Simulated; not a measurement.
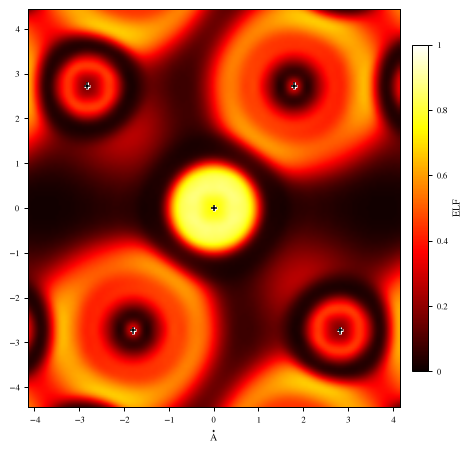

The ELF on a plane through atoms (crosses mark nuclei in the plane).

Level of theory: DFT PBEsol, scalar-relativistic, plane waves, PAW.

Candidates:
A. CaMg₂Bi₂, a = 4.73 Å, b = 4.73 Å, c = 7.60 Å, α = 90.00°, β = 90.00°, γ = 120.00°. Space group P-3m1.
B. Rb₂ZnF₄, a = 4.14 Å, b = 4.14 Å, c = 13.58 Å, α = 90.00°, β = 90.00°, γ = 90.00°. Space group I4/mmm; a cell that goes back to a database of computed crystals (as listed there, or changed since), not necessarily the ambient phase.

### Which system is this?

Candidate A: CaMg₂Bi₂ on the (110) plane of the conventional cell, which holds Ca, Mg and Bi. Ca–Bi (3.27 Å): the ELF peaks at about 0.60 in the valence shell of Bi, 1.4 Å from its nucleus, and drops to about 0.10 between the two atoms; no shared electron pair shows on this line.

Time and hardware: of two timed runs behind this (PBEsol cell relaxation; inputs of 5 to 7 atoms), the shorter needed 40 s of wall time and the longer 91 s, on 2 to 4 threads of Arm Neoverse V1 or Arm Neoverse V2. The hosts were shared, so the times are rough. The program was a development build.
